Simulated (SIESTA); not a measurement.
System: CdSe, space group Fm-3m (No. 225).

The given structure:
```
Cd Se
1.0
     0.00000    2.87396    2.87396
     2.87396    0.00000    2.87396
     2.87396    2.87396    0.00000
Cd Se
1 1
Direct
  0.00000 0.00000 0.00000
  0.50000 0.50000 0.50000
```

How it was computed, with SIESTA 5.4.2: DFT in numerical atomic orbitals with pseudopotentials, no spin polarisation; energies at scaled volumes of the given cell, shape and fractions fixed, counted from the fit's minimum, third-order Birch-Murnaghan fit. Level: PBEsol.

- k mesh: 8×8×8
- occupations: Fermi–Dirac
- smearing width: 0.05 eV
- potentials: PseudoDojo 0.4 standard, converted to PSML, two zetas on semicore shells
- program settings: basis DZP, mesh cutoff 800 Ry

Predict the energy and pressure against volume. The volume takes the values 22.31, 22.79, 23.26, 23.74, 24.21, 24.69, 25.16 Å³/atom.

A third-order Birch–Murnaghan fit gives V0 = 22.45 Å³/atom, B0 = 75.1 GPa and B′ = 5.0. The energy rises from 0.19 meV/atom at volume 22.31 Å³/atom to 61.38 meV/atom at 25.16 Å³/atom. The pressure falls from 0.40 GPa at volume 22.31 Å³/atom to −6.48 GPa at 25.16 Å³/atom, and changes sign near 22.44 Å³/atom.

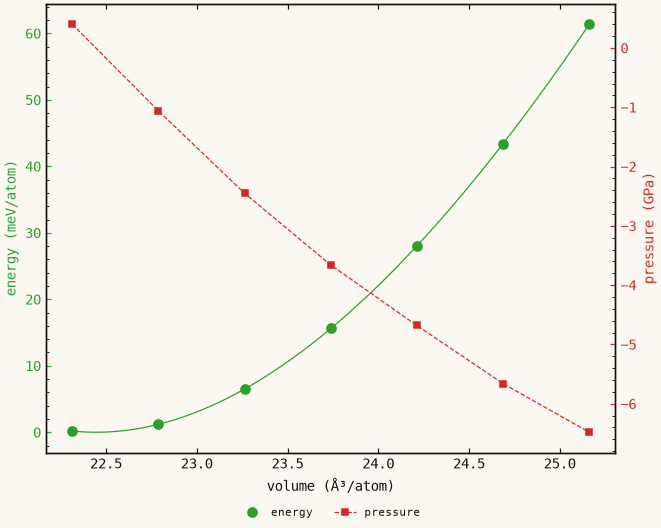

Note: mulliken charges mean little with such far-reaching orbitals.

The PBEsol equation of state behind this (2 atoms in its input) needed 3 min of wall time on one thread of Intel Xeon 6975P-C (Granite Rapids). The host was shared with other jobs, which can slow a run.
